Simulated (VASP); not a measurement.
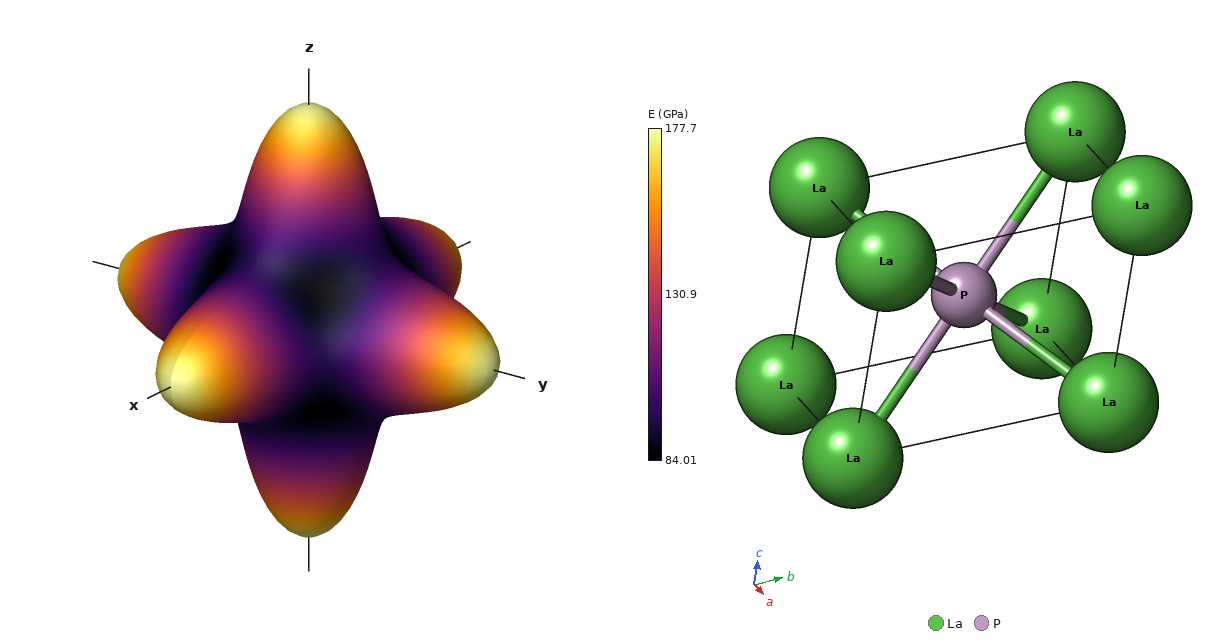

Method: plane-wave DFT, no spin polarisation; elastic constants in Voigt order on the axes of the given cell (VASP 6.6.1). Level: LDA.

- k mesh: 6×6×6
- occupations: Fermi–Dirac
- smearing width: 0.05 eV
- potentials: VASP PAW LDA potentials, recommended
- wave cutoff: 600 eV
- read at: relaxed cell

Structure:
```xyz
2
Lattice="0.0000 2.9703 2.9703 2.9703 0.0000 2.9703 2.9703 2.9703 0.0000" Properties=species:S:1:pos:R:3 pbc="T T T"
La    2.9703    0.0000    2.9703
P     2.9703    2.9703    2.9703
```

Young's modulus as a surface whose radius and colour give its value in each direction for LaP, space group Fm-3m (No. 225). The cell is drawn beside the plot.

The cell shown is the relaxed one, at which the result was read.

Over all directions E runs from 84 to 178 GPa, a ratio of 2.1. E is 178 GPa along x, y and z alike, and 84 GPa along the body diagonal x + y + z. The Hill averages are K = 80 GPa and G = 46 GPa; K/G = 1.74.

Time and hardware: the LDA elastic-constant run behind this (2 atoms in its input) took 7.9 min of wall time on one MPI rank of Intel Xeon Platinum 8259CL (Skylake/Cascade Lake). Command: `mpirun -np 1 vasp_std > vasp.out`. The host was shared, so the time is rough.
